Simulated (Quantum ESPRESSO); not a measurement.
# HfC: relaxation of cell and atoms

HfC (Fm-3m, 2 atoms in the cell), computed with Kohn-Sham DFT of a periodic cell, PBEsol, GBRV 1.5 PBEsol, no spin polarisation (Quantum ESPRESSO 7.5).

The structure derives from an entry of the Crystallography Open Database.

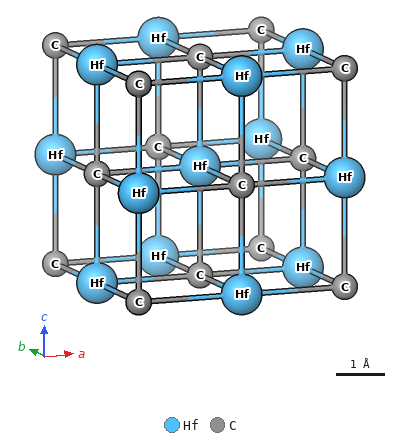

**Figure 1.** The structure (ball-and-stick view of the cell 4 times as large as that of the calculation, set on its symmetry axes, seen slightly off an axis). An atom can appear more than once, as a periodic image. Near neighbours in the periodic cell (some may lie outside the picture): Hf has 6 C at 2.33 Å; C has 6 Hf at 2.33 Å.

## Key numbers

| quantity | value |
| --- | --- |
| outcome | converged |
| space group (tolerance 0.01 Å) | Fm-3m (225) |
| electrons treated | 16 |
| free energy | −2315.1233 eV |
| Fermi energy | 15.872 eV |
| gap on the k-point mesh | none (metallic) |
| pressure | 0.11 GPa |
| final volume | 24.48 Å³ |
| largest force (length of the vector) at the end | under 0.001 eV/Å |
| final cell | a = 3.259 Å, b = 3.259 Å, c = 3.259 Å, α = 60.00°, β = 60.00°, γ = 60.00° |
| hardware | 2 threads of Intel Xeon (Granite Rapids), 96 GiB of memory available, shared host |
| wall time | 18 s (CPU time 33 s) |
| peak memory | 0.26 GiB |

Further notes kept with the run: negative rho. Spin–orbit coupling is left out, which matters for Hf.

## Input file
```python
import numpy as np
from ase.calculators.espresso import Espresso, EspressoProfile
from ase.io import read

atoms = read('POSCAR')

input_data = {
    'control': {'calculation': 'scf', 'prefix': 'pwscf', 'outdir': './tmp', 'tprnfor': True, 'tstress': True, 'disk_io': 'low'},
    'system': {'ecutwfc': 45.0, 'ecutrho': 360.0, 'nbnd': 14, 'occupations': 'smearing', 'smearing': 'fd', 'degauss': 0.00367493},
    'electrons': {'conv_thr': 4e-10, 'electron_maxstep': 120, 'mixing_beta': 0.5},
}
pseudopotentials = {'C': 'c_pbesol_v1.2.uspp.F.UPF', 'Hf': 'hf_pbesol_v1.uspp.F.UPF'}
profile = EspressoProfile(command='mpirun -n 2 pw.x -nk 2', pseudo_dir='pseudo')
dft = Espresso(profile=profile, input_data=input_data, pseudopotentials=pseudopotentials, kpts=(10, 10, 10), koffset=(0, 0, 0))
atoms.calc = dft

from ase.optimize import LBFGS
from ase.filters import FrechetCellFilter
done = LBFGS(FrechetCellFilter(atoms), trajectory='opt.traj').run(fmax=0.02, steps=30)
print('converged', done)
print('cell (A)', np.round(atoms.cell.cellpar(), 5))
print(f'energy {atoms.get_potential_energy():.8f} eV')
print('forces (eV/A)')
print(np.round(atoms.get_forces(), 6))
print('stress (eV/A^3, Voigt)')
print(np.round(atoms.get_stress(), 8))
print(f'Fermi level {dft.get_fermi_level():.4f} eV')
```

## File POSCAR
```
HfC
1.0
    0.0000000000      2.3250000000      2.3250000000
    2.3250000000      0.0000000000      2.3250000000
    2.3250000000      2.3250000000      0.0000000000
Hf C
1 1
Direct
    0.5000000000      0.5000000000      0.5000000000
    0.0000000000      0.0000000000      0.0000000000
```

Launch command:
```bash
OMP_NUM_THREADS=1 python run.py
```

## What the program printed
```
Step          Energy          fmax
LBFGS:    0    -2315.111353        0.493186
LBFGS:    1    -2315.119181        0.297124
LBFGS:    2    -2315.123053        0.008225
converged True
cell (A) [ 3.25904  3.25904  3.25904 60.      60.      60.     ]
energy -2315.12305263 eV
forces (eV/A)
[[-0. -0. -0.]
 [-0. -0.  0.]]
stress (eV/A^3, Voigt)
[-0.00067209 -0.00067209 -0.00067209  0.          0.          0.        ]
Fermi level 15.8718 eV
```

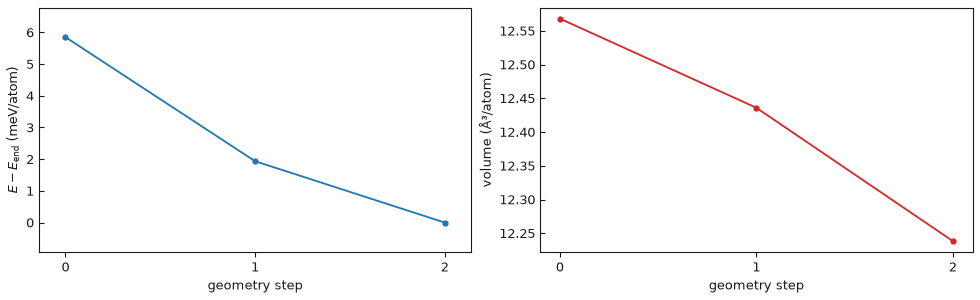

**Figure 2.** Progress of the relaxation, step by step (steps are counted from 0).

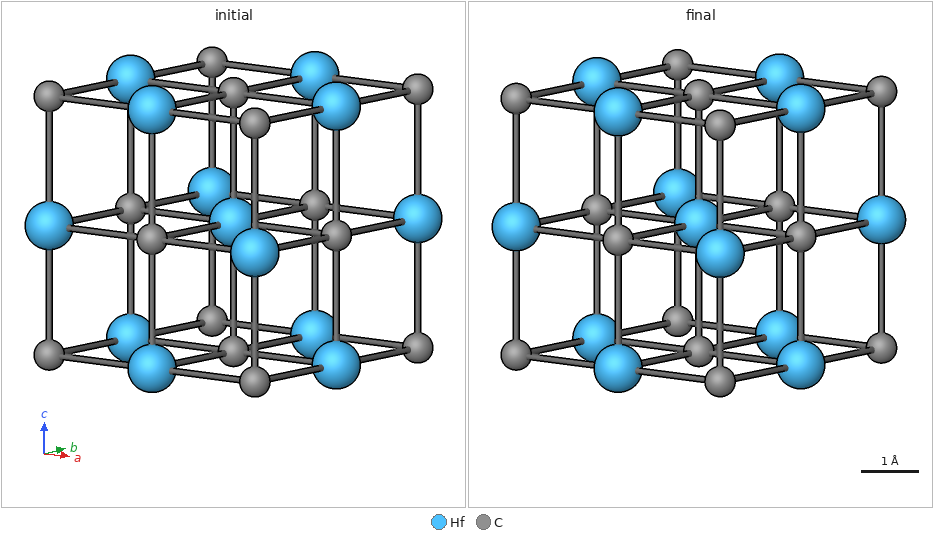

**Figure 3.** Before (left) and after (right) the relaxation, at one scale (ball-and-stick view of the cell 4 times as large as that of the calculation, set on its symmetry axes, seen at an oblique angle). No atom moves by more than 0.005 Å relative to the cell. The volume changes by −2.6 %, with a = b = c 4.650 → 4.609 Å (−0.9 %). Distances before and after: Hf1–C2 2.325 → 2.304 Å. The space group stays Fm-3m (No. 225). After 2 geometry steps the energy has fallen by 5.9 meV per atom. All forces vanish by symmetry, so only the cell relaxes. (Atoms are counted from 1 in the order of the input.)
